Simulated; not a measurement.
# Run report: RhTe2, single-point calculation

- system: RhTe2 (P-3m1, 3 atoms in the cell)
- method: DFT PBE, scalar-relativistic, plane waves, PAW, spin-polarised

The structure derives from an entry of the Crystallography Open Database. It belongs to a series of runs on one base structure; here: bands on a fine mesh, Fermi surface. Figures and captions count atoms from 1; the log counts them from 0 in places.

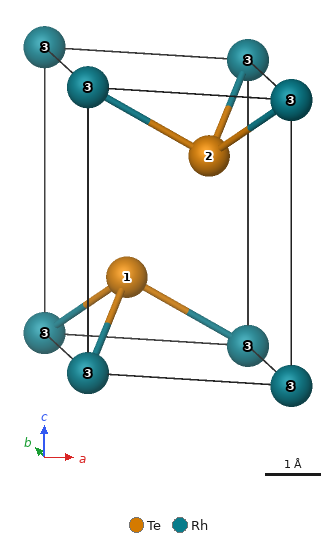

The structure (ball-and-stick view of the cell of the calculation, seen slightly off an axis; atoms are numbered from 1 in the order of the input). An atom can appear more than once, as a periodic image. Near neighbours in the periodic cell (some may lie outside the picture): Te has 3 Rh at 2.66 Å; Rh has 6 Te at 2.66 Å.

Input
```yaml
crystal:
  lattice:
    - [3.9403173122, 0.0, 0.0]
    - [-1.9701586561, 3.4124148913, 0.0]
    - [0.0, 0.0, 5.3543517428]
  atoms:
    - { symbol: Te, position: [0.3333333333, 0.6666666667, 0.2570511194] }
    - { symbol: Te, position: [0.6666666667, 0.3333333333, 0.7429488806] }
    - { symbol: Rh, position: [0.0, 0.0, 0.0], spin: 0.05 }
basis:
  ecutwfc: 420
  ecutrho_ratio: 4
kpoints:
  mp_grid: { grid: [10, 10, 6] }
hamiltonian:
  xc: pbe
scf:
  occupations: { method: gaussian, width: 0.05 }
  lower_state_search: "off"
output:
  forces: true
  stress: true
  eigenvalues: true
  populations: true
  eigenstates:
    nscf_kmesh: { grid: [18, 18, 12] }
    de_dk: true
    e_range: [-2.5, 2.5]
  write_density: true
  write_potential: true
  elf: true
  volumetric_format: npy
magnetization:
  spin_polarized: true
checkpoint:
  read: start.run
  write: ck
  compress: false
  write_wavefunctions: false
  write_every: 100000
```

Machine: 4 threads of Intel Xeon @ 2.90GHz (Ice Lake), 32 GiB of memory available, shared host.

Launch command:
```bash
dft run input.yaml --threads 4 --pin off --max-ram 9216MiB --backend cpu --events-out ev --progress --plain --runs-dir out
```

Output
```
Engine: dft, x86_64-unknown-linux-gnu
Pseudopotentials: kind: paw
Pseudopotential: Te, paw, valence charge 16, recommended cutoff 420 eV (normal), Te.paw
Pseudopotential: Rh, paw, valence charge 17, recommended cutoff 420 eV (normal), Rh.paw
Functional definition: PBE
  parameter kappa = 0.804
  parameter beta = 0.06672455060314922
  exchange = pbe_x(kappa = kappa, mu = beta*pi^2/3)
  correlation = pbe_c(beta = beta)
Crystal: 3 atoms, lattice volume = 71.995 Å³
Basis set: ecut = 420 eV, 1397 PW (Γ), exchange–correlation on 54×54×72 points (8 copies of the dense FFT grid, shifted against one another)
Bands: 30, of which v1, the nominal top of the filled ones, is band 25 counted from 1 (24 counted from 0)
Symmetry: 12 space group operations
Space group: P-3m1 (ITA 164), of the structure as read, at distance tolerance 4.2e-5 Å
Magnetic group: BNS 164.85 (UNI 1315), of the structure as read, at distance tolerance 4.2e-5 Å
k-points: 72 of 600
Non-local potential: Te, projectors of the file, l = 0: 2, l = 1: 2, l = 2: 2, l = 3: 2
Non-local potential: Rh, projectors of the file, l = 0: 3, l = 1: 2, l = 2: 2, l = 3: 1
PAW form: soft (Blöchl's): semilocal exchange-correlation on the pseudo side does not see the compensation charge
PAW one-centre angular grid: Te, 590 points (default); XC on 64 Gauss nodes
PAW one-centre angular grid: Rh, 590 points (default); XC on 64 Gauss nodes
Initial density: read from a saved state, or passed on in memory by an earlier SCF of this step, an earlier step, the calling program or the single point that the run made first
Starting moments: Σ|m| = 0.05 μB on 1 of 3 sites; this step starts from the density that it was given
Initial wavefunctions: pseudopotential atomic-orbital guess
Functional: x = pbe(κ = 0.804, μ = 0.2195149727645171), c = pbe(β = 0.06672455060314922)
iter 1 solved again at ethr=9.44e-8 eV; its pass at ethr=3.10e-3 eV (dr2=4.63e-5 eV) is discarded
SCF iter   1: F=—  HF=-20363.934002 eV  |F-HF|=—  |Δ(HF+E_count)|=         —  Δρ=4.30e-7 (↑4.30e-7 ↓4.30e-7)  dr2=4.09e-10  dr2_m=8.19e-16  M=-0.000 μB ∫|m|=0.000 μB  β_m=0.30  ethr=9.44e-8  ⟨swp⟩=3.9  Hψ=30084  notcnv=0
eigensolver tolerance schedule: the retry pair's looser diagonalisation over-reported the residual by 113241.83 of it (diagonalisation noise at an unbounded share of the residual, at the tolerance the schedule requests for it); recorded, not acted on — ethr = c·dr2/N_el stays at c = 1.0e-1
preconditioner: auto → Kerker (q_TF=auto, 2.559 Å⁻¹)  [metal: Δε(μ)=0.017 eV  Ē_g=8.690 eV  σ=0.050 eV  W_gap=0.18  n_scr=22 (ndim 8)  ℏωp=20.1 eV  f_vac=0.011  D(μ)=1.52/eV (n_scr^D=8)]
spin=Collinear: Kerker preconditioning applied to the charge; magnetization (m = ρ↑ − ρ↓) channel mixes plain (no charge-response kernel on spin).
SCF iter   2: F=—  HF=-20363.934000 eV  |F-HF|=—  |Δ(HF+E_count)|=   1.81e-6  Δρ=2.25e-7 (↑2.25e-7 ↓2.25e-7)  dr2=1.02e-10  dr2_m=1.19e-16  M=-0.000 μB ∫|m|=0.000 μB  β_m=0.28  ethr=1.00e-12  ⟨swp⟩=4.0  Hψ=12240  notcnv=0
SCF iter   3: F=—  HF=-20363.934000 eV  |F-HF|=—  |Δ(HF+E_count)|=  1.46e-11  Δρ=1.51e-7 (↑1.51e-7 ↓1.51e-7)  dr2=3.42e-11  dr2_m=7.89e-17  M=-0.000 μB ∫|m|=0.000 μB  β_m=0.64  ethr=1.00e-12  ⟨swp⟩=1.0  Hψ=4320  notcnv=0
SCF iter   4: F=-20363.934000 eV  HF=-20363.934000 eV  |F-HF|=0.00e0  |Δ(HF+E_count)|=  4.37e-11  Δρ=4.70e-8 (↑4.70e-8 ↓4.70e-8)  dr2=7.70e-12  dr2_m=4.88e-18  M=-0.000 μB ∫|m|=0.000 μB  ethr=1.00e-12  ⟨swp⟩=5.9  Hψ=20811  notcnv=0
WARN: the starting moments were not kept: the SCF closed with an absolute magnetisation of 1.1e-9 μB, where they sum to 0.05 μB in size (1 site). That is at most 0.1 of that sum. Measured as dr2_m measures the in/out step, that magnetisation stands 1.4e-19 eV from none, at or under the dr2_threshold of 1.0e-11 eV: it is no larger than a step whose dr2_m would equal this threshold. The system may hold no moment; this SCF shows only that its start led to no more than that. This SCF took its magnetisation from a saved state (the deck's checkpoint.read, a session's seed or a resume), or from the single point or search that the run made first, and not from the starting moments. Where the run's atoms have moved since that state, how it is taken is a key of its own (checkpoint.density_extrapolation: follow_atoms, where typed, takes the whole of its magnetisation to them with its atoms, but for some exceptions; the density_extrapolation keyword of a session's seed is the same key). To be rid of a resumed run's state, run its deck in a fresh run directory. To be rid of the state of a single point that the run made first, give starting moments in the input or, where a deck that gives them still makes one, type scf.lower_state_search: off. To try another start, run it without that state.
SCF 1 converged in 4 iterations: F = -20363.934000 eV  dr2 = 7.70e-12
  greatest PAW one-centre occupation: 1.000 electrons in one spin orbital (limit 2), on the Rh atom at site 2 (counted from 0), in its partial waves of l = 0
```

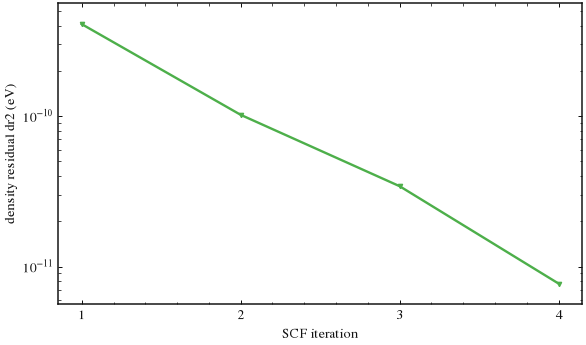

Convergence of the self-consistent field: density residual dr2 against the SCF iteration. The residual falls at every step.

```
NSCF: frozen V_eff on 394 k-points
SCF converged after 4 iterations
Magnetization: -0.0000 μB (24.5000 up, 24.5000 down)
Absolute magnetization: 0.0000 μB (∫|ρ↑−ρ↓|, with the PAW one-centre terms)
Spin contamination: 0.0000 ħ² per cell (⟨S²⟩ above its minimum at these occupations)
Per-site moments (μB) at R_I (Å): [(-1.31877765842572e-10, 1.0967912259275066), (-1.3187755373993042e-10, 1.0967912259275066), (-1.0106224431676372e-11, 1.0967912259275066)]
Free energy (F): -20363.934000 eV
Harris-Foulkes:  -20363.934000 eV  (|F-HF|=0.00e0)
Internal energy: -20363.932100 eV  (E = F + TS)
E sigma→0 (E₀):  -20363.933050 eV
Entropy (-TS):   -0.001900 eV (-0.633 meV/atom)
Fermi energy:    12.754322 eV
--- Per-component energies (eV) ---
  E_band       = -639.077378
  E_kinetic    = 937.953049
  E_local      = -4599.288546  (includes V_loc(G=0)·N_el)
  E_nonlocal   = -264.294365
  E_hartree    = 2404.344138
  E_xc         = -471.364511
  E_vxc        = -488.143714  (∫ρ·V_xc dr)
  E_paw        = -12913.507708  (= ΣΔE_a)
  E_vpaw       = -1033.992786  (= ΣTr[D̂ρ^β])
  E_aug_tail   = 0.000530  (compensation charges beyond the density's cutoff)
  E_ewald      = -5457.774687
  E_smearing   = -0.001900  (= −TS)
  E_closure    = -0.000000  (closes the sum)
  Σ components = -20363.934000   (vs F -20363.934000, Δ=0.00e0)
--- Forces (eV/Å), atoms counted from 1 ---
  atom   1  Te     0.00000000    -0.00000000    -0.01484328
  atom   2  Te     0.00000000     0.00000000     0.01484328
  atom   3  Rh     0.00000000     0.00000000     0.00000000
  max |Σ_I F_I| component: 1.73e-18 eV/Å
--- Stress (GPa, compression-positive) ---
        1.819519       0.000000       0.000000
        0.000000       1.819519       0.000000
        0.000000       0.000000       1.534256
  P = ⅓ Tr σ = 1.7244 GPa (17.244 kbar)
--- Band table (eV; the first three rows and the last of 144) ---
  k-point 0 ↑: bands = ["-65.3636", "-33.3102", "-33.3102", "-33.2739", "-24.2551", "-24.2551", "-24.2470", "-24.2454", "-24.2311", "-24.2311", "-24.2224", "-24.2224", "-24.2201", "-24.2201", "-0.4289", "2.6143", "6.9483", "8.5883", "8.5883", "10.6860", "10.6860", "11.6520", "13.2773", "13.2773", "14.8128", "14.8128", "14.9243", "16.5883", "19.1667", "19.9063"]
  k-point 1 ↑: bands = ["-65.3637", "-33.3103", "-33.3103", "-33.2739", "-24.2536", "-24.2536", "-24.2471", "-24.2452", "-24.2331", "-24.2331", "-24.2228", "-24.2228", "-24.2191", "-24.2191", "-0.3041", "2.2400", "7.4678", "8.6138", "8.6138", "10.6777", "10.6777", "11.6143", "13.0604", "13.0604", "14.3352", "15.1041", "15.1041", "16.8012", "19.5749", "19.7893"]
  k-point 2 ↑: bands = ["-65.3636", "-33.3103", "-33.3103", "-33.2740", "-24.2496", "-24.2496", "-24.2474", "-24.2449", "-24.2378", "-24.2378", "-24.2236", "-24.2236", "-24.2177", "-24.2177", "0.0581", "1.4834", "8.5945", "8.6669", "8.6669", "10.6631", "10.6631", "11.4029", "12.7280", "12.7280", "13.2931", "15.6247", "15.6247", "17.4025", "19.4961", "19.4961"]
  k-point 71 ↓: bands = ["-65.3634", "-33.3155", "-33.3143", "-33.2737", "-24.2519", "-24.2505", "-24.2459", "-24.2423", "-24.2363", "-24.2351", "-24.2197", "-24.2195", "-24.2190", "-24.2172", "1.7535", "1.8345", "7.5975", "7.6218", "8.8053", "9.3049", "10.1132", "10.3150", "10.9822", "11.5118", "11.6707", "15.7021", "15.8791", "19.8556", "20.0252", "20.7312"]
--- Löwdin populations: 3 sites ---
  site symbol       q [e]    m [muB]
     0     Te     15.8807    -0.0000
     1     Te     15.8807    -0.0000
     2     Rh     17.0288    -0.0000
  spilling = 0.004280 (of n_electrons = 49.000000)
--- Fermi surface from the table of eigenstates, both spin states counted (twice the sheets' area in a run without spin) ---
  How far the three rows differ hints at the mesh's error and does not bound it.
  reading                E - E_F (eV)   area (Å⁻²)  resistivity times mean free path along x, y, z (Ω·m²), under one mean free path over the surface
  by tetrahedra               -0.0130       24.897  1.0667e-15  1.0667e-15  1.7600e-15
  by the states' slopes        0.0024       24.071  1.1065e-15  1.1065e-15  1.8029e-15
  on every second point       -0.0332       24.219  1.1209e-15  1.1209e-15  1.6882e-15
```

File populations.tsv
```
# site	symbol	l	j	q_up	q_dn
# orbitals = lowdin
# n_electrons = 49.000000
# spilling = 0.004280
0	Te	0_5S	-	0.924269	0.924269
0	Te	1_5P	-	2.016738	2.016738
0	Te	2_4D	-	4.999367	4.999367
1	Te	0_5S	-	0.924269	0.924269
1	Te	1_5P	-	2.016738	2.016738
1	Te	2_4D	-	4.999367	4.999367
2	Rh	0_4S	-	0.996026	0.996026
2	Rh	0_5S	-	0.314116	0.314116
2	Rh	1_4P	-	2.997908	2.997908
2	Rh	2_4D	-	4.206337	4.206337
```

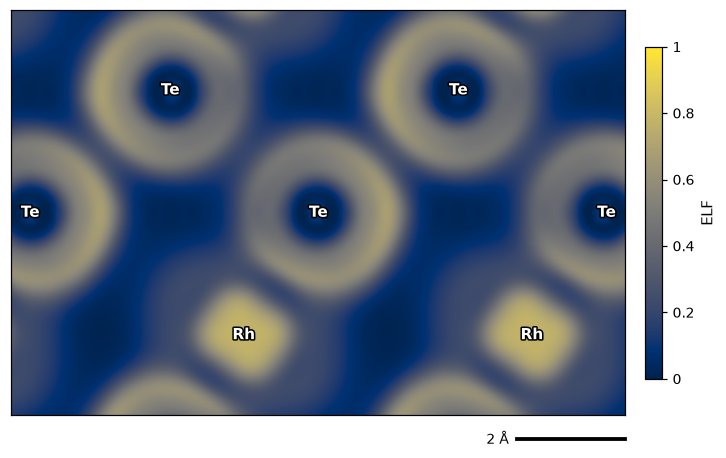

ELF on the (110) plane of the conventional cell. The section cuts through Te and Rh sites. Te–Rh (2.66 Å): the ELF is about 0.50 at the midpoint. The strong features right at Rh lie inside the PAW spheres (semicore, d or f shells) and say nothing about bonding. In a PAW calculation such maps are meaningful between the atoms, not at the nuclei.

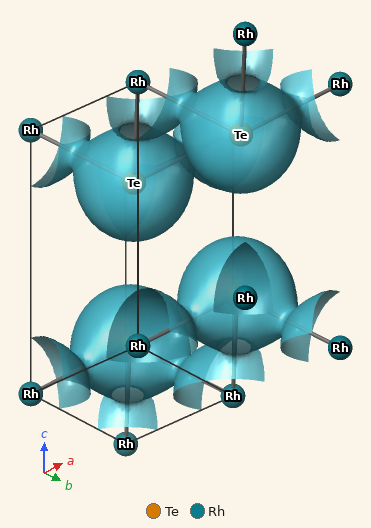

Isosurface of the valence pseudo-density at 0.4 e/Å³ (cyan), seen at an oblique angle. Sticks mark near contacts. The outline is the cell set on symmetry axes. At this value the density is joined into sheets; it holds about 85 % of the electrons treated as valence (semicore included). On the grid the lowest density along these lines, outside the cores, is 0.45 e/Å³ (Te–Rh, 2.66 Å).

Key numbers

```tsv
quantity	value
outcome	converged
space group (tolerance 0.01 Å)	P-3m1 (164)
electrons treated	49
free energy	−20363.9340 eV
Fermi energy	12.754 eV
gap on the k-point mesh	none (metallic)
net moment of the cell	0.00 μB
integrated absolute moment	0.00 μB
pressure	1.72 GPa
largest force (length of the vector)	0.015 eV/Å
wall time	14 s (CPU time 54 s)
peak memory	1.1 GiB
```

Notes

The program warns: some starting moments were not kept; the state was not tested for a lower one.
